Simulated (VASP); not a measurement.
```
Cr
1.0
     2.71400    0.00000    0.00000
    -1.35700    2.35039    0.00000
     0.00000    0.00000    4.41000
Cr
2
Direct
  0.33333 0.66667 0.25000
  0.66667 0.33333 0.75000
```

Space group P6₃/mmc; computed pressure about −16 GPa in this cell; spin-polarised.

Method: Kohn-Sham DFT of a periodic cell, r2SCAN, VASP PAW PBE potentials, recommended (VASP).

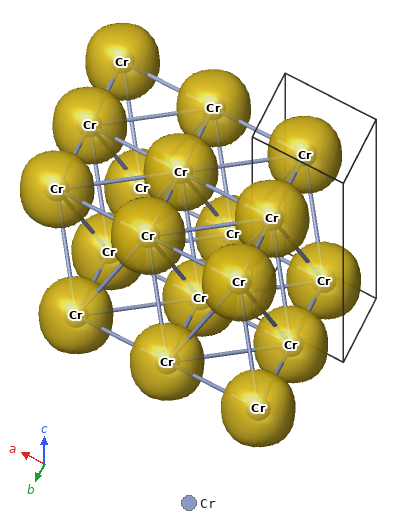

Cr. Isosurfaces of the magnetisation density (up minus down) at +0.2 (yellow) and −0.2 e/Å³ (cyan), seen at an oblique angle. Sticks mark near contacts.

The density is the valence pseudo-density of a PAW calculation; it isn't the true density close to the nuclei.

Where is the spin, and how is it ordered?

The largest spin moments sit on Cr: +2.0 μB (×2) in one cell of 2 atoms: parallel moments (a ferromagnetic arrangement) in this solution. The cell of the calculation (2 atoms) carries 4.0 μB of net spin moment. Only one sign reaches the isovalue.

The r2SCAN single point behind this (2 atoms in its input) needed 4.9 min of wall time on one MPI rank of Intel Xeon Platinum 8259CL (Skylake/Cascade Lake). The command was `mpirun -np 1 vasp_std > vasp.out`. The host was shared, so the time is rough.
